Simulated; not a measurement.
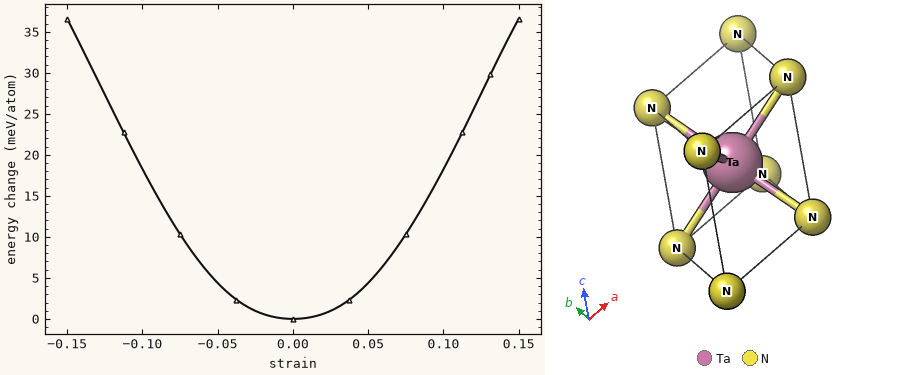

The figure shows the energy change against strain for TaN, space group Fm-3m (No. 225). The cell is drawn beside the plot.

Starting cell:
```
CELL_PARAMETERS angstrom
0.00000 2.19827 2.19827
2.19827 0.00000 2.19827
2.19827 2.19827 0.00000
ATOMIC_POSITIONS crystal
Ta 0.50000 0.50000 0.50000
N 0.00000 0.00000 0.00000
```

Calculation: homogeneous strain of a crystal along one Voigt pattern with engineering shear, fractional coordinates fixed, by plane-wave density functional theory with PAW datasets, free energies less that of the undisturbed cell, pressure positive in compression; scalar-relativistic. Level: r2SCAN, no spin polarisation.

```csv
setting,value
wave cutoff,500 eV
k mesh,24×24×24
occupations,Gaussian
smearing width,0.15 eV
k shift,"(0, 0, 0) (mesh steps)"
start,relaxed
strain pattern,"(0, 0, 0, 1, 0, 0) (xx yy zz yz xz xy with engineering shear)"
```

The points at strain −0.1125, −0.0375, 0.075 and 0.15 follow from computed ones by symmetry.

From this curve and the settings, what does the calculation give for the tensile stress summed over the strain pattern and pressure at the same points?

The tensile stress summed over the strain pattern goes from −4.6 GPa at strain −0.1500 to 4.6 GPa at 0.1500, not monotonically, with a low of −5.4 GPa at −0.1125 and a high of 5.4 GPa at 0.1312, and changes sign near 0.000. The pressure goes from 2.886 GPa at strain −0.1500 to 2.886 GPa at 0.1500, not monotonically, with a low of −0.021 GPa at 0.0000.

```json
{"strain": "-0.1500", "tensile stress summed over the strain pattern (GPa)": "-4.6", "pressure (GPa)": "2.886"}
{"strain": "-0.1125", "tensile stress summed over the strain pattern (GPa)": "-5.4", "pressure (GPa)": "1.625"}
{"strain": "-0.0750", "tensile stress summed over the strain pattern (GPa)": "-4.1", "pressure (GPa)": "0.719"}
{"strain": "-0.0375", "tensile stress summed over the strain pattern (GPa)": "-2.1", "pressure (GPa)": "0.155"}
{"strain": "0.0000", "tensile stress summed over the strain pattern (GPa)": "0.0", "pressure (GPa)": "-0.021"}
{"strain": "0.0375", "tensile stress summed over the strain pattern (GPa)": "2.1", "pressure (GPa)": "0.155"}
{"strain": "0.0750", "tensile stress summed over the strain pattern (GPa)": "4.1", "pressure (GPa)": "0.719"}
{"strain": "0.1125", "tensile stress summed over the strain pattern (GPa)": "5.4", "pressure (GPa)": "1.625"}
{"strain": "0.1312", "tensile stress summed over the strain pattern (GPa)": "5.4", "pressure (GPa)": "2.211"}
{"strain": "0.1500", "tensile stress summed over the strain pattern (GPa)": "4.6", "pressure (GPa)": "2.886"}
```

Time and hardware: 6 of the runs behind this (r2SCAN single point; inputs of 2 atoms) took 21 to 98 s of wall time each (median 66 s), on one thread of Intel Xeon Platinum 8488C (Sapphire Rapids). Launch command: `dft run input.yaml --threads 1 --pin off --max-ram 2560MiB --backend cpu --events-out ev --progress --plain --runs-dir out`. The hosts were shared, so the times are rough. The program was a development build.
